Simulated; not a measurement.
Tb

```cif
data_structure
_symmetry_space_group_name_H-M 'P 1'
_symmetry_Int_Tables_number 1
_cell_length_a 3.6010
_cell_length_b 3.6010
_cell_length_c 5.6936
_cell_angle_alpha 90.000
_cell_angle_beta 90.000
_cell_angle_gamma 120.000
_cell_volume 63.94
loop_
_atom_site_label
_atom_site_type_symbol
_atom_site_fract_x
_atom_site_fract_y
_atom_site_fract_z
_atom_site_occupancy
Tb1 Tb 0.66667 0.33333 0.75000 1
Tb2 Tb 0.33333 0.66667 0.25000 1
```

Space group P6₃/mmc; the SCF solution may not be the lowest one; no Hubbard U on the f states and no spin–orbit coupling; spin-polarised.

Theory: Kohn-Sham DFT of a periodic cell, PBE, built-in PAW.

In a PAW calculation such maps are meaningful between the atoms, not at the nuclei.

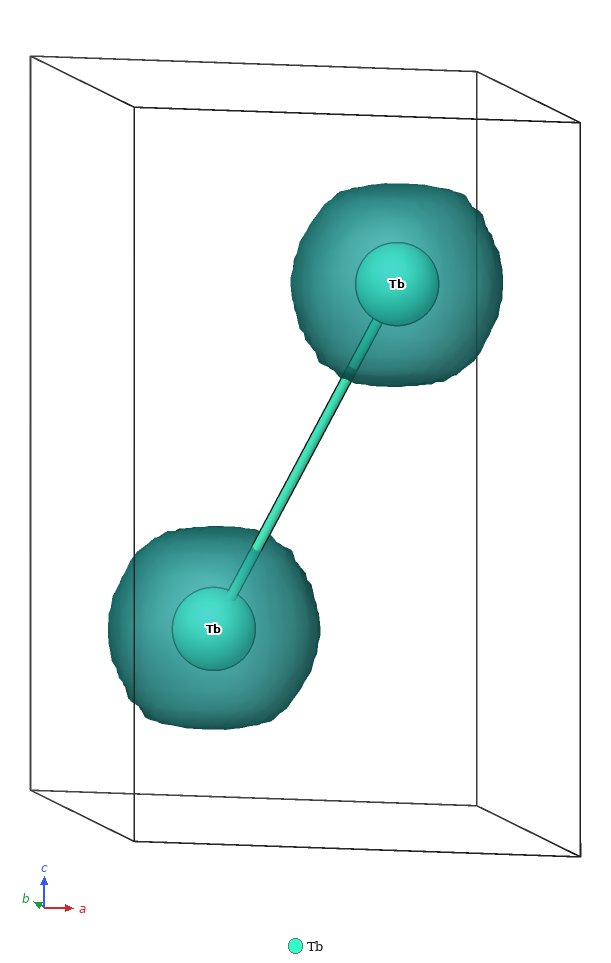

Figure 1. Isosurfaces of the spin density (up minus down) at +0.3 (teal) and −0.3 e/Å³ (pink), seen slightly off an axis. Sticks mark near contacts.

Q: Which atoms carry the moments, and with what signs?

A: The largest spin moments sit on Tb: +5.9 μB (×2) in one cell of 2 atoms: parallel moments (a ferromagnetic arrangement) in this solution. The cell of the calculation (2 atoms) carries 12.0 μB of net spin moment. Only one sign reaches the isovalue.

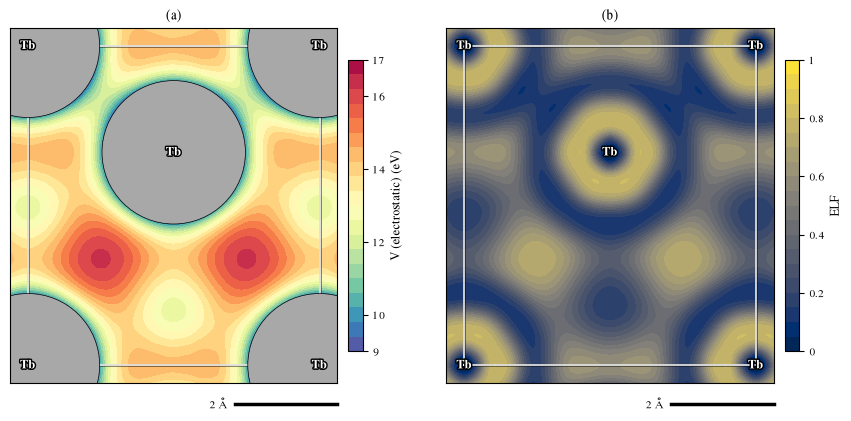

Figure 2. (a) electrostatic potential (local pseudopotential plus Hartree) felt by an electron; (b) electron localisation function on the (110) plane of the conventional cell. Grey discs cover the atomic cores in the potential map.

Q: What do the fields say about this system?

A:
- The plane passes through Tb nuclei.
- Tb–Tb (3.53 Å): the ELF is about 0.15 at the midpoint; no shared electron pair shows on this line.
- The ELF has a maximum of about 0.75 in the space between the atoms, 2.5 Å from six Tb atoms, on no atom or two-centre bond.
- The features right at Tb lie inside the PAW spheres, where the map follows smoothed inner orbitals and isn't to be read closely.
- Outside the cores the potential energy rises away from the atoms and is highest about 2.5 Å from the nearest atoms; its zero is arbitrary.

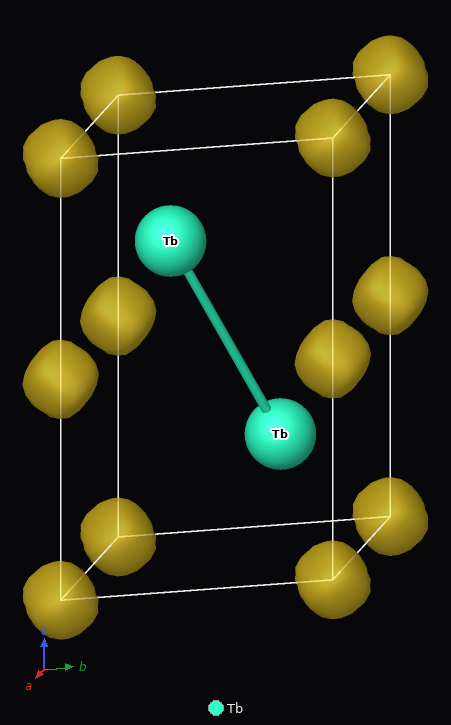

Figure 3. Isosurface of the electron localisation function at 0.65 (yellow), seen slightly off an axis. Core shells and regions of very low density are left out. Sticks mark near contacts.

Q: What do the ELF domains correspond to?

A: The ELF exceeds this value in two pockets between the atoms, centred on no nucleus (multi-centre or interstitial), counted in one cell of 2 atoms. Any copies at cell faces, edges or corners count once. There are no localised bonds or lone pairs at this value.


 Tb–Tb (3.60 Å): the ELF is about 0.15 at the midpoint (no localised pair shows between them).

Timing: the PBE single point behind this (2 atoms in its input) took 68 s of wall time on 2 threads of Arm Neoverse V1, with a peak memory of 0.76 GiB. Launch command: `dft run input.yaml --threads 2 --pin off --max-ram 5120MiB --backend cpu --events-out ev --progress --plain --runs-dir out`. The host was shared, and the program was a development build.
